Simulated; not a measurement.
**Single-point calculation of NiSi (part 2 of 2)**

The same run, continued: NiSi (Pmmn, 4 atoms in the cell); DFT, PBE, PAW with the program's default frozen-core files, scalar-relativistic, spin-polarised; cutoff 420 eV, 11×10×7 k-mesh, Fermi–Dirac smearing of 0.08 eV, collinear spins. The structure derives from an entry of the Crystallography Open Database. Its volume is 1.10 times that of the source entry. It belongs to a series of runs on one base structure; here: volume scaled by 1.1, PAW files.

Geometry of the input (Å; fractional positions):
```
3.1243  0.0000  0.0000
0.0000  3.3792  0.0000
0.0000  0.0000  4.8494
Si 0.5000  0.5000  0.8423
Si 0.0000  0.0000  0.1577
Ni 0.5000  0.5000  0.3442
Ni 0.0000  0.0000  0.6558
```

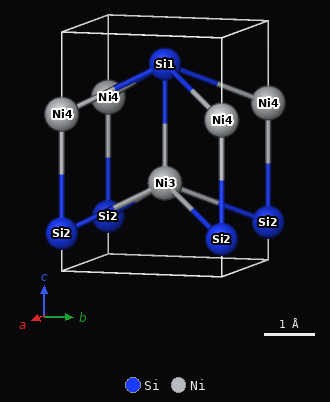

*The input geometry (ball-and-stick view of the cell of the calculation, seen slightly off an axis; atoms are numbered from 1 in the order of the input).*

Output, continued:
```
  k-point 2 ↑: bands = ["-89.7292", "-89.7238", "-50.2365", "-50.2192", "-50.1234", "-50.0994", "-50.0590", "-50.0393", "1.3068", "4.7494", "8.8798", "10.4878", "10.6952", "11.3283", "11.4515", "11.4943", "11.5735", "11.6231", "11.7187", "12.2126", "13.8486", "13.9568", "15.4154", "16.0954", "17.1541", "18.7089", "18.8277", "19.2777", "22.6969"]
  k-point 143 ↓: bands = ["-89.7261", "-89.7261", "-50.2271", "-50.2271", "-50.1166", "-50.1166", "-50.0534", "-50.0534", "6.7320", "6.7320", "8.0489", "8.0489", "9.5980", "9.5980", "10.7885", "10.7885", "11.4707", "11.4707", "12.1809", "12.1809", "12.5570", "12.5570", "13.7344", "13.7344", "14.8201", "14.8201", "21.2515", "21.2515", "22.2100"]
--- Löwdin populations: 4 sites ---
  site symbol       q [e]    m [muB]
     0     Si      4.2553     0.0000
     1     Si      4.2553     0.0000
     2     Ni     17.5006    -0.0000
     3     Ni     17.5006    -0.0000
  spilling = 0.011094 (of n_electrons = 44.000000)
```

File populations.tsv:
```
# site	symbol	l	j	q_up	q_dn
# orbitals = lowdin
# n_electrons = 44.000000
# spilling = 0.011094
0	Si	0_3S	-	0.707310	0.707310
0	Si	1_3P	-	1.420330	1.420330
1	Si	0_3S	-	0.707310	0.707310
1	Si	1_3P	-	1.420330	1.420330
2	Ni	0_3S	-	0.995433	0.995433
2	Ni	0_4S	-	0.290820	0.290820
2	Ni	1_3P	-	2.997516	2.997516
2	Ni	2_3D	-	4.466552	4.466553
3	Ni	0_3S	-	0.995433	0.995433
3	Ni	0_4S	-	0.290820	0.290820
3	Ni	1_3P	-	2.997516	2.997516
3	Ni	2_3D	-	4.466552	4.466553
```

File rho_z.tsv:
```
# z_ang	rho[e/angstrom^3]	rho_spin[e/angstrom^3]
# format = dft-planar-average/11
# lattice	3.124319643	0.000000000	0.000000000
# lattice	0.000000000	3.379168958	0.000000000
# lattice	0.000000000	0.000000000	4.849404235
# sites	4
# site	14	1.562159822	1.689584479	4.084653187
# site	14	0.000000000	0.000000000	0.764751048
# site	28	1.562159822	1.689584479	1.669261926
# site	28	0.000000000	0.000000000	3.180142309
0.000000	2.830879e-1	4.867175e-7
0.134706	2.810210e-1	4.609028e-7
0.269411	2.759713e-1	3.907184e-7
0.404117	2.715817e-1	2.946699e-7
0.538823	2.724024e-1	1.934091e-7
0.673528	2.833564e-1	1.030350e-7
0.808234	3.100041e-1	3.270874e-8
0.942940	3.708935e-1	-1.319534e-8
1.077645	5.055900e-1	-3.660847e-8
1.212351	7.822925e-1	-5.233948e-8
1.347057	1.277083e0	-8.351602e-8
1.481762	1.933681e0	-1.285353e-7
1.616468	2.412056e0	-1.536075e-7
1.751174	2.326074e0	-1.275808e-7
1.885879	1.738084e0	-3.475721e-8
2.020585	1.076963e0	9.871353e-8
2.155291	6.296335e-1	2.156941e-7
2.289996	4.087995e-1	2.868040e-7
2.424702	3.445914e-1	3.101487e-7
2.559408	4.087995e-1	2.868040e-7
2.694113	6.296335e-1	2.156941e-7
2.828819	1.076963e0	9.871353e-8
2.963525	1.738084e0	-3.475721e-8
3.098230	2.326074e0	-1.275808e-7
3.232936	2.412056e0	-1.536075e-7
3.367642	1.933681e0	-1.285353e-7
3.502348	1.277083e0	-8.351602e-8
3.637053	7.822925e-1	-5.233948e-8
3.771759	5.055900e-1	-3.660847e-8
3.906465	3.708935e-1	-1.319534e-8
4.041170	3.100041e-1	3.270874e-8
4.175876	2.833564e-1	1.030350e-7
4.310582	2.724024e-1	1.934091e-7
4.445287	2.715817e-1	2.946699e-7
4.579993	2.759713e-1	3.907184e-7
4.714699	2.810210e-1	4.609028e-7
```

File v_z.tsv:
```
# z_ang	v_es[eV]	v_tot_up[eV]	v_tot_dn[eV]
# format = dft-planar-average/11
# xc	pbe
# density_cutoff_ev	1680
# datasets	Si=:simpson_from_first_knot:soft	Ni=:simpson_from_first_knot:soft
# lattice	3.124319643	0.000000000	0.000000000
# lattice	0.000000000	3.379168958	0.000000000
# lattice	0.000000000	0.000000000	4.849404235
# sites	4
# site	14	1.562159822	1.689584479	4.084653187
# site	14	0.000000000	0.000000000	0.764751048
# site	28	1.562159822	1.689584479	1.669261926
# site	28	0.000000000	0.000000000	3.180142309
0.000000	8.980403e0	-1.698146e0	-1.698134e0
0.134706	8.402378e0	-2.272426e0	-2.272416e0
0.269411	7.073011e0	-3.751702e0	-3.751694e0
0.404117	5.547648e0	-5.590051e0	-5.590046e0
0.538823	4.136980e0	-7.316404e0	-7.316402e0
0.673528	3.067423e0	-8.635367e0	-8.635367e0
0.808234	2.295018e0	-9.638459e0	-9.638460e0
0.942940	1.583470e0	-1.061668e1	-1.061668e1
1.077645	9.505066e-1	-1.147594e1	-1.147594e1
1.212351	5.935718e-1	-1.195541e1	-1.195541e1
1.347057	6.749834e-1	-1.194047e1	-1.194046e1
1.481762	1.169620e0	-1.153797e1	-1.153797e1
1.616468	1.893318e0	-1.077074e1	-1.077074e1
1.751174	2.894818e0	-9.522309e0	-9.522305e0
1.885879	4.349433e0	-7.684215e0	-7.684210e0
2.020585	6.186598e0	-5.389886e0	-5.389880e0
2.155291	8.191431e0	-2.897977e0	-2.897970e0
2.289996	9.884944e0	-7.940813e-1	-7.940746e-1
2.424702	1.055993e1	3.032273e-2	3.032942e-2
2.559408	9.884944e0	-7.940813e-1	-7.940746e-1
2.694113	8.191431e0	-2.897977e0	-2.897970e0
2.828819	6.186598e0	-5.389886e0	-5.389880e0
2.963525	4.349433e0	-7.684215e0	-7.684210e0
3.098230	2.894818e0	-9.522309e0	-9.522305e0
3.232936	1.893318e0	-1.077074e1	-1.077074e1
3.367642	1.169620e0	-1.153797e1	-1.153797e1
3.502348	6.749834e-1	-1.194047e1	-1.194046e1
3.637053	5.935718e-1	-1.195541e1	-1.195541e1
3.771759	9.505066e-1	-1.147594e1	-1.147594e1
3.906465	1.583470e0	-1.061668e1	-1.061668e1
4.041170	2.295018e0	-9.638459e0	-9.638460e0
4.175876	3.067423e0	-8.635367e0	-8.635367e0
4.310582	4.136980e0	-7.316404e0	-7.316402e0
4.445287	5.547648e0	-5.590051e0	-5.590046e0
4.579993	7.073011e0	-3.751702e0	-3.751694e0
4.714699	8.402378e0	-2.272426e0	-2.272416e0
```

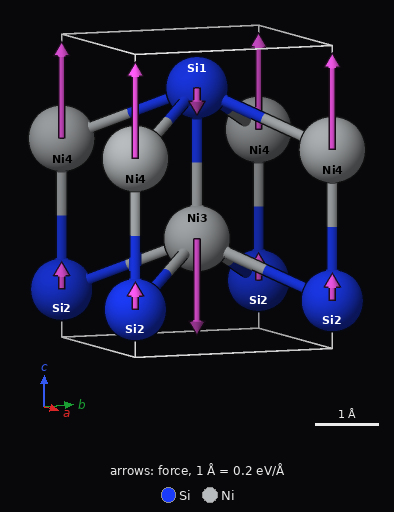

*Forces on the atoms as pink arrows (ball-and-stick view of the cell of the calculation, seen slightly off an axis; atoms are numbered from 1 in the order of the input).*

The largest act on Ni3, Ni4 (0.31 eV/Å). The geometry is not a stationary point of this energy.

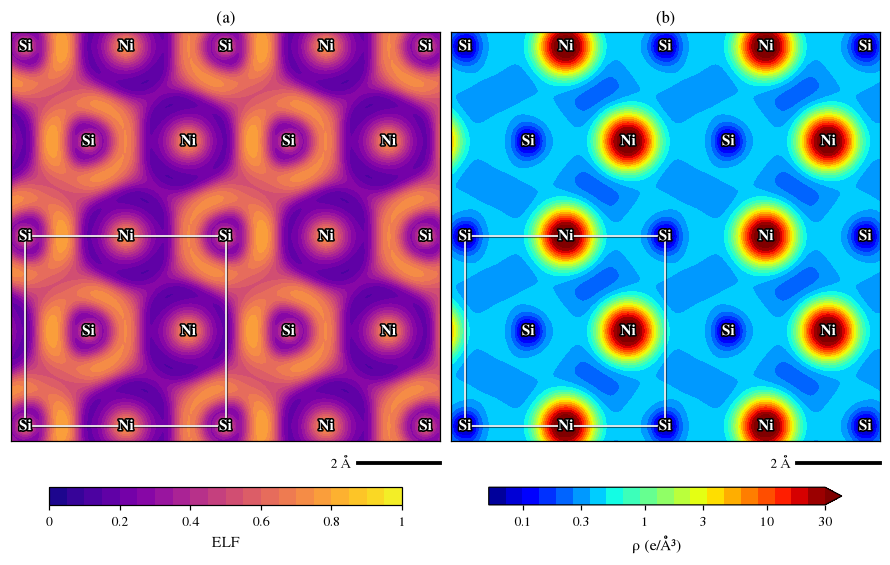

*(a) electron localisation function; (b) valence charge density (pseudo) on the (110) plane of the conventional cell.*

Atoms in the plane: Si and Ni. Si–Ni (2.42 Å): ρ at the midpoint is about 0.4 e/Å³; the ELF is about 0.45 at the midpoint. Si–Ni (2.47 Å): ρ at the midpoint is about 0.37 e/Å³; the ELF is about 0.50 at the midpoint. Away from the nuclei the density in this plane falls to 0.22 e/Å³ at its lowest. The strong features right at Ni lie inside the PAW spheres (semicore, d or f shells) and say nothing about bonding. The plotted fields are those of the smooth pseudo-waves, so they aren't physical inside the PAW spheres.

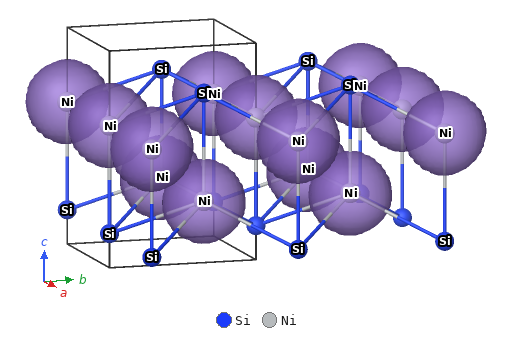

*Isosurface of the valence charge density (pseudo) at 0.6 e/Å³ (purple), seen slightly off an axis. Sticks mark near contacts. The outline is the cell set on symmetry axes.*

At this value the density breaks into separate islands; it holds about 70 % of the electrons treated as valence (semicore included). It is pinched off along the Si–Ni (2.42 Å) and Si–Ni (2.47 Å) contacts. On the grid the lowest density along these lines, outside the cores, is 0.39 e/Å³ (Si–Ni, 2.42 Å) and 0.37 e/Å³ (Si–Ni, 2.47 Å).

Summary:

| quantity | value |
| --- | --- |
| outcome | converged |
| space group (tolerance 0.01 Å) | Pmmn (59) |
| electrons treated | 44 |
| free energy | −12952.6847 eV |
| Fermi energy | 13.895 eV |
| net moment of the cell | 0.00 μB |
| integrated absolute moment | 0.00 μB |
| pressure | −13.16 GPa |
| largest force (length of the vector) | 0.313 eV/Å |
| hardware | 2 threads of Arm Neoverse N1, 54 GiB of memory available, shared host |
| wall time | 48 s (CPU time 92 s) |
| peak memory | 0.55 GiB |

Remarks:

The program warns: starting moments were lost or changed. The cell is under a tension of 13.2 GPa at this level, so it is not at its volume of zero pressure.
